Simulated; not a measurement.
## TiO: band-structure calculation

The run: band-structure calculation of TiO (Pm-3m, 6 atoms in the cell). Method and program: DFT r2SCAN, scalar-relativistic, plane waves, PAW, spin-polarised.

The structure derives from a Materials Project entry. Figures and captions count atoms from 1; the log counts them from 0 in places.

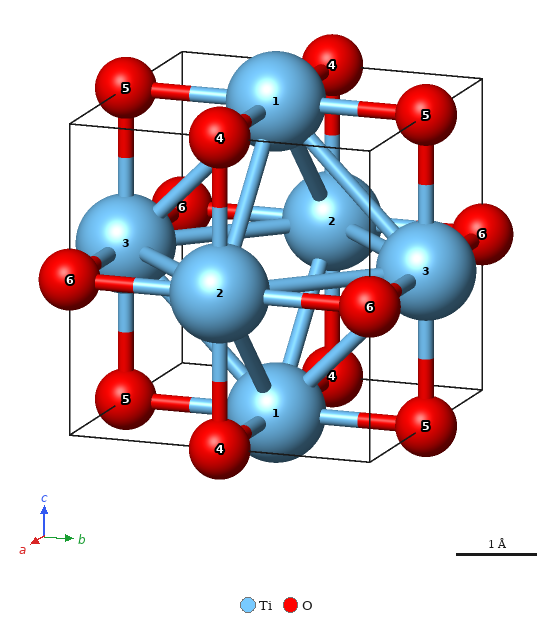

The structure (ball-and-stick view of the cell of the calculation, seen slightly off an axis; atoms are numbered from 1 in the order of the input). Near neighbours in the crystal (not all of them lie inside the picture): Ti has 4 O at 2.03 Å and 8 Ti at 2.87 Å; O has 4 Ti at 2.03 Å.

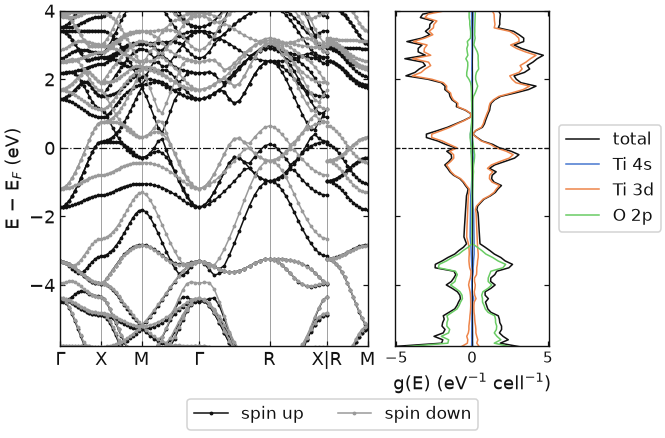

Band structure along Γ–X–M–Γ–R–X|R–M and density of states (projected on Löwdin-orthogonalised atomic shells), with energies from the Fermi level. Bands cross the Fermi level: a metal at this level of theory.

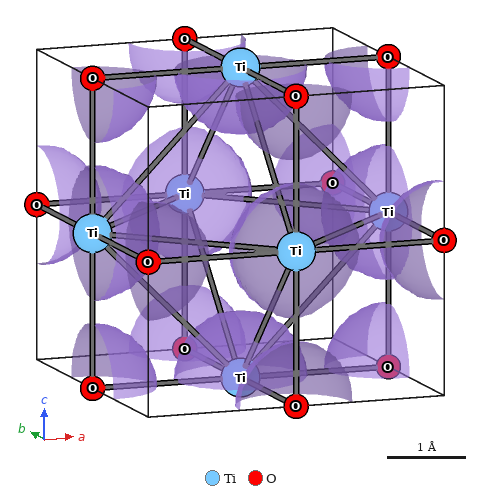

Isosurface of the valence pseudo-density at 0.8 e/Å³ (purple), seen slightly off an axis. Sticks mark near contacts. The outline is the cell set on symmetry axes. At this value the density breaks into separate islands; it holds about 75 % of the electrons treated as valence (semicore included). It is pinched off along the Ti–O (2.03 Å) and Ti–Ti (2.87 Å) contacts. On the grid the lowest density along these lines, outside the cores, is 0.54 e/Å³ (Ti–O, 2.03 Å) and 0.21 e/Å³ (Ti–Ti, 2.87 Å). The fields are those of the smooth PAW valence density.

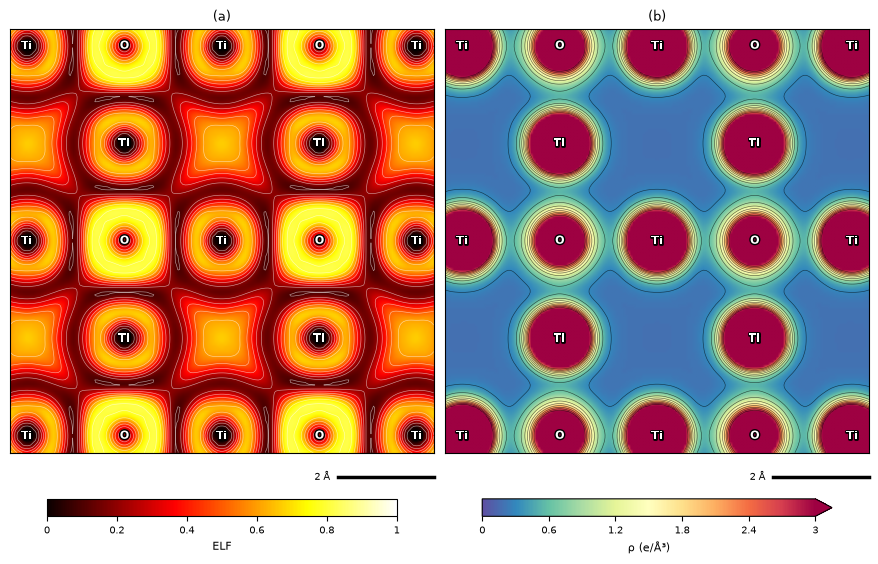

(a) electron localisation function; (b) valence charge density (pseudo) on the (100) plane of the conventional cell. The section cuts through Ti and O sites. Ti–O (2.03 Å): the density is about 0.54 e/Å³ at the midpoint; the ELF is about 0.15 at the midpoint; no shared pair; the contact is polar. Ti–Ti (2.87 Å): ρ is about 0.21 e/Å³ halfway; the ELF is about 0.20 at the midpoint; no shared electron pair. Away from the nuclei the density in this plane falls to 0.19 e/Å³ at its lowest.  The strong features right at Ti lie inside the PAW spheres (semicore, d or f shells) and say nothing about bonding.

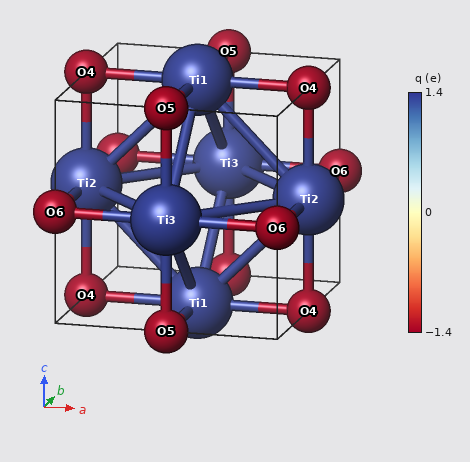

Bader charges, as the colour of each atom (ball-and-stick view of the cell of the calculation, seen slightly off an axis; atoms are numbered from 1 in the order of the input). By element: Ti +1.34 and O −1.34 e.

These pictures come from the run below.

The input
```yaml
crystal:
  lattice:
    - [4.0585540312, 0.0, 0.0]
    - [0.0, 4.0585540312, 0.0]
    - [0.0, 0.0, 4.0585540312]
  atoms:
    - { symbol: Ti, position: [0.5, 0.5, 0.0], spin: 0.26 }
    - { symbol: Ti, position: [0.0, 0.5, 0.5], spin: 0.26 }
    - { symbol: Ti, position: [0.5, 0.0, 0.5], spin: 0.26 }
    - { symbol: O, position: [0.0, 0.5, 0.0] }
    - { symbol: O, position: [0.5, 0.0, 0.0] }
    - { symbol: O, position: [0.0, 0.0, 0.5] }
basis:
  ecutwfc: 500
kpoints:
  mp_grid: { grid: [10, 10, 10] }
  band_path:
    path:
      - [[0.0, 0.0, 0.0], [0.0, 0.5, 0.0], [0.5, 0.5, 0.0], [0.0, 0.0, 0.0], [0.5, 0.5, 0.5], [0.0, 0.5, 0.0]]
      - [[0.5, 0.5, 0.5], [0.5, 0.5, 0.0]]
    npoints: 14
hamiltonian:
  xc: r2scan
scf:
  occupations: { method: gaussian, width: 0.1 }
  n_extra_bands: 15
output:
  forces: true
  stress: true
  eigenvalues: true
  populations: true
  dos: { projected: true, de: 0.02, nscf_kmesh: { grid: [15, 15, 15] } }
  bader: true
  write_density: true
  write_potential: true
  elf: true
  volumetric_format: npy
magnetization:
  spin_polarized: true
checkpoint:
  read: start.run
  write: ck
  compress: false
  write_wavefunctions: false
  write_every: 100000
```

Run as:
```bash
dft run input.yaml --threads 1 --pin off --max-ram 2560MiB --backend cpu --events-out ev --progress --plain --runs-dir out
```

The program's output
```
Warning: checkpoint.read: spin seed differs: saved e2c7f2e4e435…, current 3b9e21cc6591…; the loaded state replaces the seed-built initial guess (but the starting_ns of a DFT+U solve that opens without the state's occupation matrices), so the run may converge into the producing seed's basin, or, where the symmetry group that follows from this deck's starting moments and starting_ns does not hold the saved magnetisation, lose that magnetisation at its first build. Where atoms have moved since the state was saved, this difference can also decide whether moments are moved with them. A self-consistent run of this deck without the state starts from its starting moments and, under a DFT+U term, its starting_ns
scf.n_extra_bands = 15 over 27 filled bands (N_el = 54.0): the run solves 42 bands
Engine: dft, aarch64-unknown-linux-gnu
Pseudopotentials: kind: paw
Pseudopotential: Ti, paw, valence charge 12, recommended cutoff 500 eV (meta_gga), Ti.paw
Pseudopotential: O, paw, valence charge 6, recommended cutoff 500 eV (meta_gga), O.paw
Functional definition: r2SCAN
  parameter k0 = 0.174
  parameter k1 = 0.065
  parameter a1 = 4.9479
  exchange = r2scan_x(k0 = k0, k1 = k1, a1 = a1)
  correlation = r2scan_c
Crystal: 6 atoms, lattice volume = 66.852 Å³
Basis set: ecut = 500 eV, 1743 PW (Γ), exchange–correlation on 120×120×120 points (64 copies of the dense FFT grid, shifted against one another)
Bands: 42, of which v1, the nominal top of the filled ones, is band 27 counted from 1 (26 counted from 0)
Symmetry: 48 space group operations
Space group: Pm-3m (ITA 221), of the structure as read, at distance tolerance 4.1e-5 Å
Magnetic group: BNS 221.92 (UNI 1594), of the structure as read, at distance tolerance 4.1e-5 Å
k-points: 56 of 1000
Non-local potential: Ti, projectors of the file, l = 0: 3, l = 1: 2, l = 2: 3, l = 3: 1
Non-local potential: O, projectors of the file, l = 0: 2, l = 1: 2, l = 2: 1
PAW form: soft (Blöchl's): semilocal exchange-correlation on the pseudo side does not see the compensation charge
PAW frozen core: Ti, regenerated for the run's functional (the file was generated under x = pbe(κ = 0.804, μ = 0.2195149727645171), c = pbe(β = 0.06672455060314922))
PAW frozen core: O, regenerated for the run's functional (the file was generated under x = pbe(κ = 0.804, μ = 0.2195149727645171), c = pbe(β = 0.06672455060314922))
PAW one-centre angular grid: Ti, 590 points (default); XC on 160 Gauss nodes
PAW one-centre angular grid: O, 302 points (default); XC on 160 Gauss nodes
Initial density: read from a saved state, or passed on in memory by an earlier SCF of this step, an earlier step, the calling program or the single point that the run made first
Stability of the state it starts from, as read at its close in the collinear treatment: not read, because the mixer in use, unlike msr1, does not test its closes by its own steps (another_mixer); its run was given moments
Starting moments: Σ|m| = 0.78 μB on 3 of 6 sites; this step starts from the density that it was given
Initial wavefunctions: pseudopotential atomic-orbital guess
Functional: x = r2scan, c = r2scan; τ floored in thin density (d = 2e-4 eV/Å³)
iter 1 solved again at ethr=6.68e-9 eV; its pass at ethr=3.10e-3 eV (dr2=3.61e-6 eV) is discarded
SCF iter   1: F=—  HF=-9227.078099 eV  |F-HF|=—  |Δ(HF+E_count)|=         —  Δρ=1.39e-7 (↑9.55e-8 ↓1.39e-7)  dr2=1.29e-11  dr2_τ=4.92e-13  dr2_m=2.91e-12  M=1.279 μB ∫|m|=1.296 μB  β_m=1.20  ethr=6.68e-9  ⟨swp⟩=3.4  Hψ=30690  notcnv=0
eigensolver tolerance schedule: the retry pair's looser diagonalisation over-reported the residual by 279473.98 of it (diagonalisation noise at 1.52 of the residual, at the tolerance the schedule requests for it); recorded, not acted on — ethr = c·dr2/N_el stays at c = 1.0e-1
preconditioner: auto → Kerker (q_TF=auto, 2.633 Å⁻¹)  [metal: Δε(μ)=0.012 eV  Ē_g=11.532 eV  σ=0.100 eV  W_gap=0.06  n_scr=18 (ndim 8)  ℏωp=24.9 eV  f_vac=0.018  D(μ)=3.64/eV (n_scr^D=32)]
spin=Collinear: Kerker preconditioning applied to the charge; magnetization (m = ρ↑ − ρ↓) channel mixes plain (no charge-response kernel on spin).
SCF iter   2: F=-9227.078099 eV  HF=-9227.078099 eV  |F-HF|=1.82e-12  |Δ(HF+E_count)|=   2.40e-7  Δρ=4.41e-8 (↑4.41e-8 ↓4.15e-8)  dr2=1.85e-12  dr2_τ=3.17e-13  dr2_m=2.51e-13  M=1.279 μB ∫|m|=1.296 μB  ethr=1.00e-12  ⟨swp⟩=9.7  Hψ=22410  notcnv=0
SCF 1 converged in 2 iterations: F = -9227.078099 eV  dr2 = 1.85e-12
  greatest PAW one-centre occupation: 1.002 electrons in one spin orbital (limit 2), on the Ti atom at site 2 (counted from 0), in its partial waves of l = 1
this state was not tested for a lower state beside it, because the mixer in use, unlike msr1, does not test its closes by its own steps (another_mixer; see scf.mixing.algorithm and scf.lower_state_search)
NSCF: frozen V_eff on 86 k-points
NSCF: frozen V_eff on 120 k-points
SCF converged after 2 iterations
Magnetization: 1.2792 μB (27.6396 up, 26.3604 down)
Absolute magnetization: 1.2975 μB (∫|ρ↑−ρ↓|, with the PAW one-centre terms)
Spin contamination: 0.0027 ħ² per cell (⟨S²⟩ above its minimum at these occupations)
Per-site moments (μB) at R_I (Å): [(0.23772249586612848, 0.837076768935), (0.2377224958661284, 0.837076768935), (0.23772249586612826, 0.837076768935), (0.0029743370387950827, 0.837076768935), (0.0029743370387948077, 0.837076768935), (0.0029743370387946473, 0.837076768935)]
Free energy (F): -9227.078099 eV
Harris-Foulkes:  -9227.078099 eV  (|F-HF|=1.82e-12)
Internal energy: -9227.059899 eV  (E = F + TS)
E sigma→0 (E₀):  -9227.068999 eV
Entropy (-TS):   -0.018201 eV (-3.033 meV/atom)
Fermi energy:    13.217880 eV
--- Per-component energies (eV) ---
  E_band       = -498.109356
  E_kinetic    = 1354.189453
  E_local      = -3295.861821  (includes V_loc(G=0)·N_el)
  E_nonlocal   = 160.656183
  E_hartree    = 1302.654409
  E_xc         = -502.793315
  E_vxc        = -720.744208  (∫ρ·V_xc dr)
  E_paw        = -3649.385777  (= ΣΔE_a)
  E_vpaw       = -649.479409  (= ΣTr[D̂ρ^β])
  E_aug_tail   = 0.003009  (compensation charges beyond the density's cutoff)
  E_vtau       = 47.818709  (kinetic-family band-sum trace: ∫τ·v_τ [+ j·A + Jᵃ·Aᵃ] dr)
  E_ewald      = -4595.665846
  E_core_change = -0.856194  (= ΣΔE_core)
  E_smearing   = -0.018201  (= −TS)
  E_closure    = 0.000000  (closes the sum)
  Σ components = -9227.078099   (vs F -9227.078099, Δ=0.00e0)
--- Forces (eV/Å), atoms counted from 1 ---
  atom   1  Ti     0.00000000    -0.00000000    -0.00000000
  atom   2  Ti     0.00000000     0.00000000    -0.00000000
  atom   3  Ti     0.00000000    -0.00000000    -0.00000000
  atom   4  O      0.00000000     0.00000000    -0.00000000
  atom   5  O     -0.00000000    -0.00000000    -0.00000000
  atom   6  O      0.00000000    -0.00000000     0.00000000
  max |Σ_I F_I| component: 7.26e-29 eV/Å
--- Stress (GPa, compression-positive) ---
        0.029072       0.000000       0.000000
        0.000000       0.029072       0.000000
        0.000000       0.000000       0.029072
  P = ⅓ Tr σ = 0.0291 GPa (0.291 kbar)
--- Band table (eV; the first three rows and the last of 112) ---
  k-point 0 ↑: bands = ["-46.5743", "-46.4179", "-46.4179", "-22.0091", "-22.0091", "-22.0091", "-21.7547", "-21.7547", "-21.7547", "-21.3996", "-21.3996", "-21.3996", "-8.1578", "-7.3827", "-7.3827", "7.4016", "7.4016", "7.4016", "8.7059", "8.8094", "8.8094", "8.8094", "9.9108", "9.9108", "9.9108", "11.4806", "11.4806", "11.4806", "14.6403", "14.6403", "14.6403", "15.3954", "15.3954", "15.8265", "16.6360", "16.6360", "16.6360", "16.7414", "16.7414", "18.1648", "21.6814", "21.6814"]
  k-point 1 ↑: bands = ["-46.5708", "-46.4213", "-46.4178", "-22.0028", "-22.0018", "-22.0018", "-21.7607", "-21.7570", "-21.7570", "-21.4144", "-21.4048", "-21.4048", "-8.1122", "-7.3823", "-7.3384", "7.2666", "7.3983", "7.3983", "8.5794", "8.7438", "8.7438", "8.7919", "9.7910", "9.8329", "9.8329", "11.5096", "11.6473", "11.6473", "14.5937", "14.7372", "14.7372", "15.4137", "15.4315", "15.9359", "16.5027", "16.5027", "16.6363", "16.7361", "16.8475", "18.2915", "21.4438", "21.8404"]
  k-point 2 ↑: bands = ["-46.5610", "-46.4310", "-46.4176", "-21.9845", "-21.9810", "-21.9810", "-21.7765", "-21.7642", "-21.7642", "-21.4548", "-21.4188", "-21.4188", "-7.9901", "-7.3820", "-7.2207", "6.9128", "7.3872", "7.3872", "8.0282", "8.5983", "8.5983", "8.9813", "9.5836", "9.6529", "9.6529", "11.5894", "12.0656", "12.0656", "14.4679", "14.9711", "14.9711", "15.3368", "15.4652", "16.0634", "16.1676", "16.1676", "16.6372", "16.7898", "17.2240", "18.6436", "21.0344", "22.2459"]
  k-point 55 ↓: bands = ["-46.0839", "-46.0839", "-46.0839", "-21.8836", "-21.8836", "-21.8836", "-21.4629", "-21.2198", "-21.2198", "-21.2198", "-20.7891", "-20.7891", "-6.6274", "-6.6274", "-6.6274", "5.4827", "5.7942", "5.7942", "5.7942", "6.5541", "6.5541", "6.5541", "9.9781", "9.9781", "12.8444", "12.8444", "12.8444", "13.8600", "16.2698", "16.2698", "16.2698", "16.3521", "16.3521", "16.4222", "17.7898", "17.7898", "17.7898", "19.6112", "19.6112", "19.6112", "22.2362", "22.2362"]
--- Löwdin populations: 6 sites ---
  site symbol       q [e]    m [muB]
     0     Ti     11.1889     0.4146
     1     Ti     11.1889     0.4146
     2     Ti     11.1889     0.4146
     3      O      6.7108    -0.0032
     4      O      6.7108    -0.0032
     5      O      6.7108    -0.0032
  spilling = 0.005576 (of n_electrons = 54.000000)
--- Bader charges: 6 sites ---
  site symbol  charge [e]  shift [e]    m [muB]
     0     Ti      1.3372     0.0009     0.3964
     1     Ti      1.3372     0.0009     0.3964
     2     Ti      1.3372     0.0009     0.3964
     3      O     -1.3372     0.0009     0.0301
     4      O     -1.3372     0.0009     0.0301
     5      O     -1.3372     0.0009     0.0301
  estimated error of the sums over rays = 2.2e-4 e
```

File bader_charges.tsv
```
# site	symbol	x_ang	y_ang	z_ang	partial_charge_e	electrons	volume_ang3	relative_density_drop	shared_charge_e	partial_wave_shift_e	spin_moment_mub
# quadrature_error_electrons = 2.2e-4
0	Ti	2.0293	2.0293	0.0000	1.33723	20.66277	10.66	-	1.33723	0.00086	0.39636
1	Ti	0.0000	2.0293	2.0293	1.33722	20.66278	10.66	-	1.33722	0.00086	0.39636
2	Ti	2.0293	0.0000	2.0293	1.33722	20.66278	10.66	-	1.33722	0.00086	0.39636
3	O	0.0000	2.0293	0.0000	-1.33722	9.33722	11.62	-	-1.33722	0.00086	0.03005
4	O	2.0293	0.0000	0.0000	-1.33722	9.33722	11.62	-	-1.33722	0.00086	0.03005
5	O	0.0000	0.0000	2.0293	-1.33722	9.33722	11.62	-	-1.33722	0.00086	0.03005
```

File populations.tsv
```
# site	symbol	l	j	q_up	q_dn
# orbitals = lowdin
# n_electrons = 54.000000
# spilling = 0.005576
0	Ti	0_3S	-	0.958129	0.957427
0	Ti	0_4S	-	0.296154	0.275415
0	Ti	1_3P	-	2.994499	2.993455
0	Ti	2_3D	-	1.552960	1.160829
1	Ti	0_3S	-	0.958129	0.957427
1	Ti	0_4S	-	0.296154	0.275415
1	Ti	1_3P	-	2.994499	2.993455
1	Ti	2_3D	-	1.552960	1.160829
2	Ti	0_3S	-	0.958129	0.957427
2	Ti	0_4S	-	0.296154	0.275415
2	Ti	1_3P	-	2.994499	2.993455
2	Ti	2_3D	-	1.552960	1.160829
3	O	0_2S	-	0.870271	0.870274
3	O	1_2P	-	2.483498	2.486720
4	O	0_2S	-	0.870271	0.870274
4	O	1_2P	-	2.483498	2.486720
5	O	0_2S	-	0.870271	0.870274
5	O	1_2P	-	2.483498	2.486720
```

Summary

```json
{"quantity": "outcome", "value": "converged"}
{"quantity": "space group (tolerance 0.01 Å)", "value": "Pm-3m (221)"}
{"quantity": "electrons treated", "value": "54"}
{"quantity": "free energy", "value": "−9227.0781 eV"}
{"quantity": "Fermi energy", "value": "13.218 eV"}
{"quantity": "gap on the k-point mesh", "value": "none (metallic)"}
{"quantity": "net moment of the cell", "value": "1.28 μB"}
{"quantity": "integrated absolute moment", "value": "1.30 μB"}
{"quantity": "pressure", "value": "0.03 GPa"}
{"quantity": "largest force (length of the vector)", "value": "under 0.001 eV/Å"}
{"quantity": "hardware", "value": "1 thread of Arm Neoverse V2, 24 GiB of memory available, shared host"}
{"quantity": "wall time", "value": "1.7 min"}
{"quantity": "peak memory", "value": "0.67 GiB"}
```

Notes

The electronic state found may not be the lowest one. The program warns: no lower state was ruled out.
